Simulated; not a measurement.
# Single-point calculation, with input and output: HfO$_{2}$ (part 2 of 2)

The same run, continued: HfO$_{2}$ (slab, 36 atoms in the cell); DFT PBE+D3(BJ), scalar-relativistic, plane waves, PAW, no spin polarisation; cutoff 420 eV, 3×3×1 k-mesh, Gaussian smearing of 0.05 eV. The structure derives from an entry of the Crystallography Open Database. It belongs to a series of runs on one base structure; here: the slab at its places in the relaxed adsorbed structure.

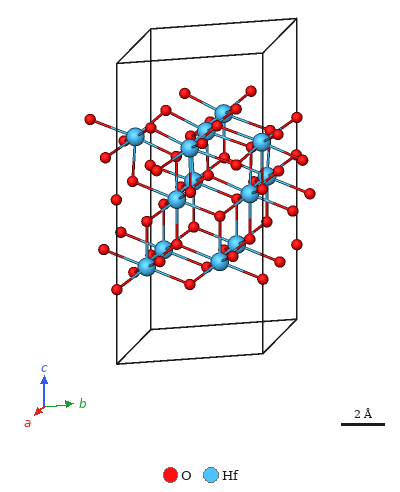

The structure as given in the input (ball-and-stick view of the cell of the calculation, with the vacuum cut short, seen slightly off an axis; bonded neighbours outside the cell are drawn too). An atom can appear more than once, as a periodic image.

The program's output, continued:
```
  k-point 1: bands = ["-60.2298", "-60.0812", "-60.0731", "-60.0696", "-60.0276", "-60.0172", "-60.0151", "-59.9832", "-59.9000", "-59.7018", ... 64 levels left out ..., "-10.1569", "-10.1249", "-10.1217", "-10.0687", "-10.0555", "-10.0114", "-10.0053", "-10.0035", "-9.9985", "-9.9971", "-9.9943", "-9.9928", "-9.9887", "-9.9882", "-9.9744", "-9.9736", "-9.9625", "-9.9597", "-9.9576", "-9.9496", "-9.9427", "-9.9324", "-9.9318", "-9.9198", "-9.9176", "-9.9139", "-9.9121", "-9.9113", "-9.9105",
      "-9.9093", "-9.9049", "-9.9024", "-9.8995", "-9.8964", "-9.8946", "-9.8923", "-9.8919", "-9.8862", "-9.8818", "-9.8775", "-9.8759", "-9.8628", "-9.8615", "-9.8579", "-9.8545", "-9.8541", "-9.8527", "-9.8500", "-9.8486", "-9.8441", "-9.8357", "-9.8321", "-9.8270", "-9.7995", "-9.7645", "-9.7635", "-9.7599", "-9.7588", "-9.7511", "-9.7465", "-9.7082", "-9.6198", "-9.6174", "-9.6023", "-9.5896", "-9.5848", "-9.5750", "-9.5731", "-9.5591",
      "-9.5519", "-9.5505", "-9.5445", "-9.5430", "-9.5384", "-9.5332", "-9.5276", "-9.5137", "-9.5083", "-9.5030", "-9.4847", "-9.4702", "-9.4469", "-4.5425", "-4.5400", "-4.4281", "-3.8856", "-3.8522", "-3.7298", "-3.6732", "-3.6585", "-3.4893", "-3.4469", "-3.4095", "-3.3794", "-3.2863", "-3.2234", "-3.2049", "-3.1614", "-3.0668", "-2.8406", "-2.8302", "-2.7906", "-2.7069", "-2.6934", "-2.6209", "-2.5479", "-2.4946", "-2.4503", "-2.3896",
      "-2.3736", "-2.1412", "-1.7879", "-1.7428", "-1.7154", "-1.5545", "-1.5523", "-1.4490", "-1.3911", "-1.3354", "-1.2249", "-1.1429", "-1.0256", "-0.9640", "-0.8949", "-0.8194", "-0.8014", "-0.7679", "-0.6799", "-0.6522", "-0.5916", "-0.4779", "-0.4196", "-0.3444", "-0.2580", "-0.1525", "-0.0644", "-0.0454", "0.0066", "0.0310", "0.0672", "0.0899", "0.1346", "0.1883", "0.2258", "0.2579", "0.3354", "0.4852", "0.5557", "0.6188",
      "0.6291", "0.6819", "0.7628", "0.8763", "1.0876", "5.2290", "5.3179", "5.3812", "5.4156", "5.4284", "5.5048", "5.5691", "5.5844", "5.6176", "5.6749", "5.7037", "5.8104", "5.8321", "5.8499", "5.8916", "5.9665", "5.9943", "6.1101", "6.1313", "6.2105", "6.2296", "6.2421", "6.3630", "6.4027", "6.4627", "6.4897", "6.5219", "6.5833", "6.6627", "6.9030", "7.1514", "7.3007", "7.6464", "8.0341", "8.0523",
      "8.1515", "8.1722", "8.1988", "8.2097", "8.2248", "8.3437", "8.4179", "8.5641", "8.6910", "8.7228", "8.7563"]
  k-point 2: bands = ["-60.2298", "-60.0808", "-60.0743", "-60.0688", "-60.0273", "-60.0175", "-60.0151", "-59.9831", "-59.9001", "-59.7017", ... 64 levels left out ..., "-10.1569", "-10.1257", "-10.1212", "-10.0683", "-10.0552", "-10.0107", "-10.0050", "-10.0025", "-10.0000", "-9.9981", "-9.9957", "-9.9910", "-9.9892", "-9.9878", "-9.9739", "-9.9727", "-9.9663", "-9.9608", "-9.9564", "-9.9472", "-9.9424", "-9.9325", "-9.9323", "-9.9180", "-9.9163", "-9.9136", "-9.9127", "-9.9097", "-9.9078",
      "-9.9065", "-9.9039", "-9.9020", "-9.8996", "-9.8990", "-9.8968", "-9.8962", "-9.8914", "-9.8872", "-9.8836", "-9.8814", "-9.8782", "-9.8694", "-9.8629", "-9.8586", "-9.8543", "-9.8514", "-9.8503", "-9.8480", "-9.8457", "-9.8409", "-9.8356", "-9.8332", "-9.8264", "-9.7922", "-9.7641", "-9.7636", "-9.7600", "-9.7586", "-9.7511", "-9.7482", "-9.7121", "-9.6189", "-9.6171", "-9.6025", "-9.5885", "-9.5838", "-9.5740", "-9.5733", "-9.5592",
      "-9.5522", "-9.5508", "-9.5459", "-9.5431", "-9.5399", "-9.5358", "-9.5264", "-9.5113", "-9.5073", "-9.5024", "-9.4888", "-9.4712", "-9.4438", "-4.5436", "-4.5406", "-4.4283", "-3.8895", "-3.8513", "-3.7275", "-3.6644", "-3.6575", "-3.4755", "-3.4515", "-3.4143", "-3.3886", "-3.2722", "-3.2350", "-3.2173", "-3.1700", "-3.0603", "-2.8810", "-2.8061", "-2.7824", "-2.7250", "-2.7063", "-2.6575", "-2.5506", "-2.4979", "-2.4407", "-2.3839",
      "-2.3170", "-2.1486", "-1.8011", "-1.7567", "-1.7210", "-1.5691", "-1.5476", "-1.4536", "-1.3954", "-1.3685", "-1.2266", "-1.0988", "-1.0073", "-0.9944", "-0.8944", "-0.8411", "-0.7873", "-0.7484", "-0.6509", "-0.6246", "-0.5974", "-0.5093", "-0.3731", "-0.2985", "-0.2304", "-0.2152", "-0.0642", "-0.0326", "0.0115", "0.0402", "0.0726", "0.0972", "0.1346", "0.1659", "0.1831", "0.2796", "0.3810", "0.4860", "0.5195", "0.6094",
      "0.6522", "0.6661", "0.7649", "0.8834", "1.0698", "5.2719", "5.2856", "5.3756", "5.3963", "5.4513", "5.5378", "5.5643", "5.5855", "5.6455", "5.6681", "5.6946", "5.8223", "5.8412", "5.8479", "5.8792", "5.9499", "5.9732", "6.1216", "6.1526", "6.2000", "6.2309", "6.2615", "6.3203", "6.3936", "6.4329", "6.4956", "6.5105", "6.6180", "6.6298", "6.9201", "7.1791", "7.2962", "7.6473", "8.0945", "8.0977",
      "8.1409", "8.1605", "8.2021", "8.2123", "8.2420", "8.3368", "8.4707", "8.5474", "8.6621", "8.6967", "8.7617"]
  k-point 4: bands = ["-60.2298", "-60.0811", "-60.0736", "-60.0692", "-60.0273", "-60.0176", "-60.0151", "-59.9831", "-59.9001", "-59.7017", ... 64 levels left out ..., "-10.1570", "-10.1257", "-10.1211", "-10.0685", "-10.0553", "-10.0113", "-10.0046", "-10.0032", "-10.0007", "-9.9959", "-9.9940", "-9.9924", "-9.9903", "-9.9878", "-9.9740", "-9.9730", "-9.9640", "-9.9608", "-9.9567", "-9.9485", "-9.9426", "-9.9324", "-9.9320", "-9.9192", "-9.9172", "-9.9126", "-9.9112", "-9.9098", "-9.9080",
      "-9.9061", "-9.9032", "-9.9018", "-9.9008", "-9.8987", "-9.8960", "-9.8953", "-9.8908", "-9.8893", "-9.8844", "-9.8816", "-9.8784", "-9.8661", "-9.8645", "-9.8594", "-9.8544", "-9.8539", "-9.8506", "-9.8459", "-9.8439", "-9.8424", "-9.8356", "-9.8332", "-9.8259", "-9.7938", "-9.7645", "-9.7631", "-9.7608", "-9.7593", "-9.7501", "-9.7481", "-9.7108", "-9.6182", "-9.6166", "-9.6019", "-9.5876", "-9.5829", "-9.5749", "-9.5742", "-9.5603",
      "-9.5505", "-9.5490", "-9.5470", "-9.5437", "-9.5407", "-9.5332", "-9.5276", "-9.5163", "-9.5064", "-9.5028", "-9.4901", "-9.4707", "-9.4417", "-4.5434", "-4.5399", "-4.4277", "-3.8862", "-3.8516", "-3.7281", "-3.6700", "-3.6561", "-3.4810", "-3.4488", "-3.4184", "-3.3846", "-3.2917", "-3.2231", "-3.2057", "-3.1642", "-3.0634", "-2.8589", "-2.8227", "-2.7933", "-2.7183", "-2.6867", "-2.6596", "-2.5466", "-2.5034", "-2.4461", "-2.3923",
      "-2.3283", "-2.1353", "-1.7852", "-1.7568", "-1.7272", "-1.5713", "-1.5454", "-1.4696", "-1.3841", "-1.3630", "-1.2289", "-1.1124", "-1.0313", "-0.9745", "-0.8740", "-0.8484", "-0.7866", "-0.7402", "-0.6618", "-0.6257", "-0.5872", "-0.4909", "-0.4034", "-0.3101", "-0.2612", "-0.1699", "-0.0873", "-0.0327", "0.0128", "0.0388", "0.0627", "0.1041", "0.1326", "0.1634", "0.2131", "0.2838", "0.3601", "0.4655", "0.5635", "0.6014",
      "0.6439", "0.6752", "0.7414", "0.8728", "1.0970", "5.2399", "5.3007", "5.3893", "5.4176", "5.4372", "5.5075", "5.5663", "5.5883", "5.6316", "5.6634", "5.7091", "5.8065", "5.8292", "5.8493", "5.8833", "5.9566", "6.0008", "6.1167", "6.1677", "6.1994", "6.2195", "6.2589", "6.3176", "6.3847", "6.4471", "6.4975", "6.5235", "6.5965", "6.6430", "6.9309", "7.1595", "7.3047", "7.6467", "8.0610", "8.1066",
      "8.1368", "8.1622", "8.2048", "8.2124", "8.2288", "8.3435", "8.4890", "8.5522", "8.6744", "8.6934", "8.7621"]
```

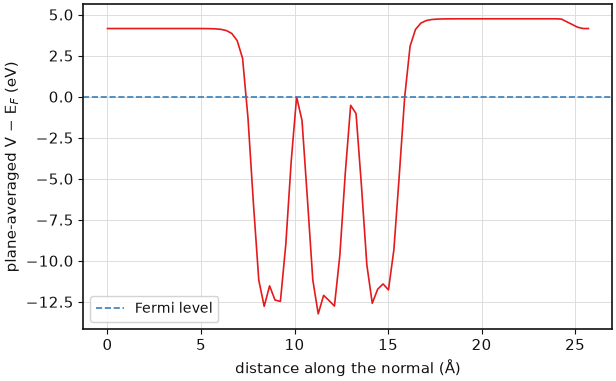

Plane average of the electrostatic potential energy of an electron across the cell, from the Fermi level. The vacuum level lies 4.74 eV above the Fermi level on the upper side and 4.15 eV on the lower.

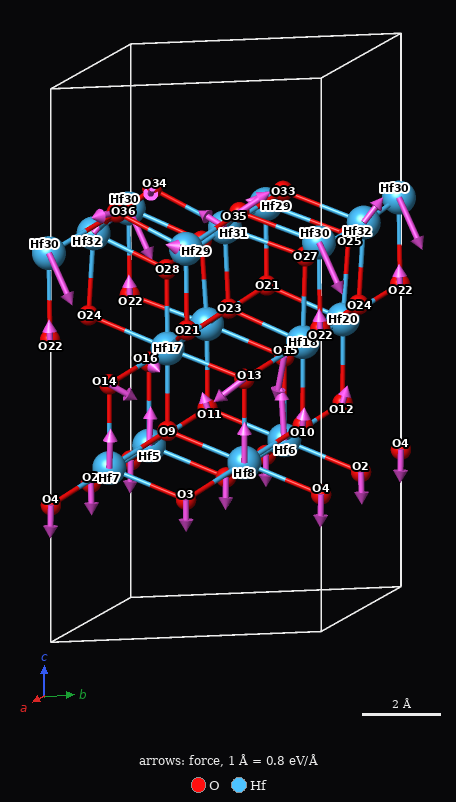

Forces on the atoms as pink arrows (ball-and-stick view of the cell of the calculation, with the vacuum cut short, seen slightly off an axis; atoms are numbered from 1 in the order of the input); the smallest are left out. The largest act on Hf30 (1.19 eV/Å); Hf6 (1.11 eV/Å); O15 (1.01 eV/Å); Hf8 (0.87 eV/Å), among others. The geometry is not a stationary point of this energy.

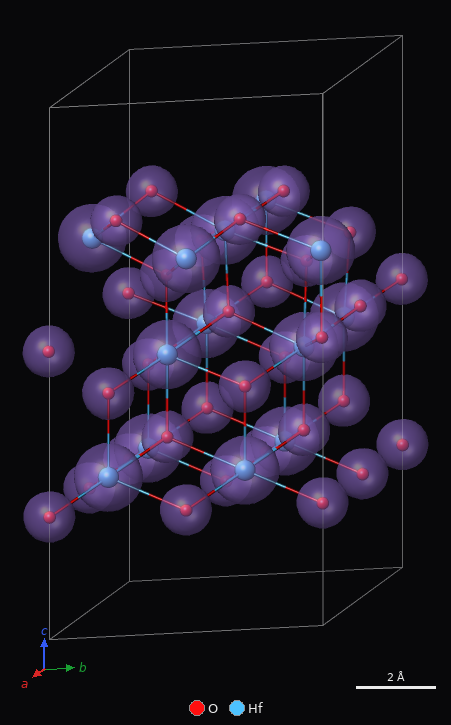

Isosurface of the valence electron density at 1.5 e/Å³ (purple), seen slightly off an axis. Sticks mark near contacts. At this value the density breaks into separate islands; it holds about 75 % of the electrons treated as valence (semicore included). It is pinched off along the Hf–O (2.07 Å), Hf–O (2.11 Å), Hf–O (2.15 Å) and Hf–O (2.19 Å) contacts. On the grid the lowest density along these lines, outside the cores, is 0.78 e/Å³ (Hf–O, 2.07 Å), 0.69 e/Å³ (Hf–O, 2.11 Å), 0.62 e/Å³ (Hf–O, 2.15 Å) and 0.56 e/Å³ (Hf–O, 2.19 Å). The fields are those of the smooth PAW valence density.

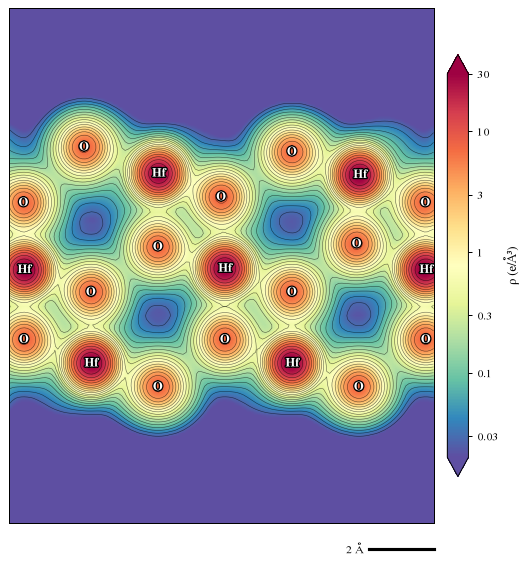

Valence pseudo-density on the (110) plane of the calculation cell, a cut from vacuum to vacuum. Hf–O (2.07 Å): the density is about 0.82 e/Å³ at the midpoint. Hf–O (2.08 Å): the density is about 0.8 e/Å³ at the midpoint. Hf–O (2.16 Å): the density is about 0.64 e/Å³ at the midpoint. Hf–O (2.20 Å): ρ at the midpoint is about 0.58 e/Å³. Hf–O (2.27 Å): ρ is about 0.46 e/Å³ halfway. The density dies away to nearly zero in the vacuum.

Summary:

```csv
quantity,value
outcome,converged
electrons treated,456
free energy,−202338.2208 eV
"vacuum level above the Fermi level, top face",4.74 eV
"vacuum level above the Fermi level, bottom face",4.15 eV
Fermi energy,3.137 eV
gap on the k-point mesh,3.97 eV
vacuum level above the Fermi level (upper face),4.74 eV
largest force (length of the vector),1.192 eV/Å
wall time,91 s (CPU time 6 min)
peak memory,5.7 GiB
```

Notes:

Spin–orbit coupling is left out, which matters for Hf.

Hardware: 4 threads of Arm Neoverse V1. The host was shared, and the program was a development build.
